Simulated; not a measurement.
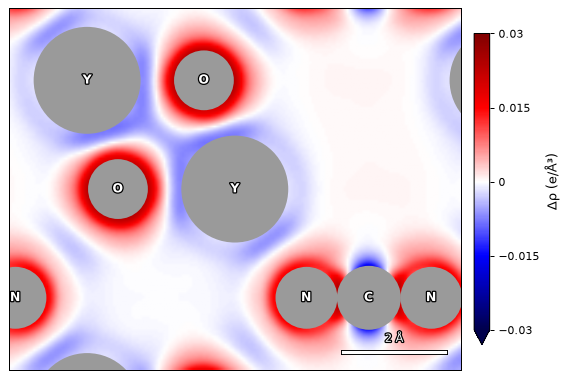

Y$_{2}$CN$_{2}$O$_{2}$: difference of two self-consistent densities at the same geometry, ρ(r2SCAN) − ρ(PBE), on the (110) plane of the conventional cell. Grey discs cover the cores, where the PAW densities can't be compared. Cores are masked to 1.0 Å (Y), 0.6 Å (C), 0.6 Å (N) and 0.6 Å (O).

Space group P-3m1; not relaxed (largest force 0.5 eV/Å). The cell comes from a database of computed structures, not from a measurement.

Both runs: unnamed code, scalar-relativistic, plane waves and PAW, same cutoff, k-points and PAW files (made with PBE).

What differs between the two levels of theory?

Against PBE, and outside the masked cores, the largest gain lies in the shortest C–N contact, between the masked cores, and the largest loss lies at the edge of the masked core of C. Bader charges are Y +2.15, C +1.61, N −1.58 and O −1.38 e with PBE and Y +2.22, C +1.76, N −1.67 and O −1.43 e with r2SCAN. At this volume the pressure is 3 GPa with PBE and 1 GPa with r2SCAN. The gap on the mesh is 4.06 eV with PBE and 4.40 eV with r2SCAN.

Run times: 36 s (r2SCAN) and 34 s (base cell), on 2 threads of Arm Neoverse V1, on a shared host.
